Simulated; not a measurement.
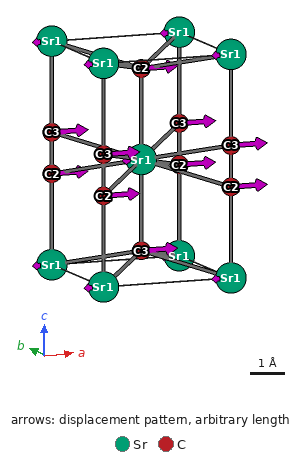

The lowest optical mode of solid SrC$_{2}$, space group I4/mmm (No. 139), at the zone centre. Displacements are drawn as purple arrows; their common scale and sign are arbitrary. A ball-and-stick model of the conventional cell (2 times the calculation's cell), seen slightly off an axis. Lengths and directions refer to the drawn axes.

Computed with DFT PBE, scalar-relativistic, plane waves, PAW.

Input
```yaml
crystal:
  lattice:
    - [-2.0615880896, 2.0615880896, 3.4027566046]
    - [2.0615880896, -2.0615880896, 3.4027566046]
    - [2.0615880896, 2.0615880896, -3.4027566046]
  atoms:
    - { symbol: Sr, position: [0.0, 0.0, 0.0] }
    - { symbol: C, position: [0.4073455276, 0.4073455276, 0.0] }
    - { symbol: C, position: [0.5926544724, 0.5926544724, 0.0] }
basis:
  ecutwfc: 420
kpoints:
  mp_grid: { grid: [10, 10, 10] }
hamiltonian:
  xc: pbe
scf:
  occupations: { method: fixed }
output:
  eigenvalues: true
phonons:
  method: dfpt
  dielectric: true
  rigid_motions: translations
  eigenvectors: true
```

Launched with:
```bash
dft run input.yaml --threads 1 --pin off --max-ram 3072MiB --backend cpu --events-out ev --progress --plain --runs-dir out
```

Frequencies are those without the non-analytic (LO–TO) term.

Is the structure stable against all modes at this point?

Yes: this softest mode has a real frequency, and so have all others here. That speaks for this wave vector alone: the rest of the zone isn't judged here. This is the E_u mode (doubly degenerate; one member of the set is drawn) at 178 cm⁻¹, the lowest optical level, infrared-active by symmetry. The C sublattice moves against the Sr sublattice, along a; the kinetic energy is shared as C 78 %, Sr 22 %. Its infrared intensity is 14 (D/Å)²/amu for the set.

Run time: the PBE phonon run behind this took 5.5 min of wall time on one thread of Arm Neoverse N1, with a peak memory of 0.97 GiB. The host was shared, so the time is rough. The program was a development build.
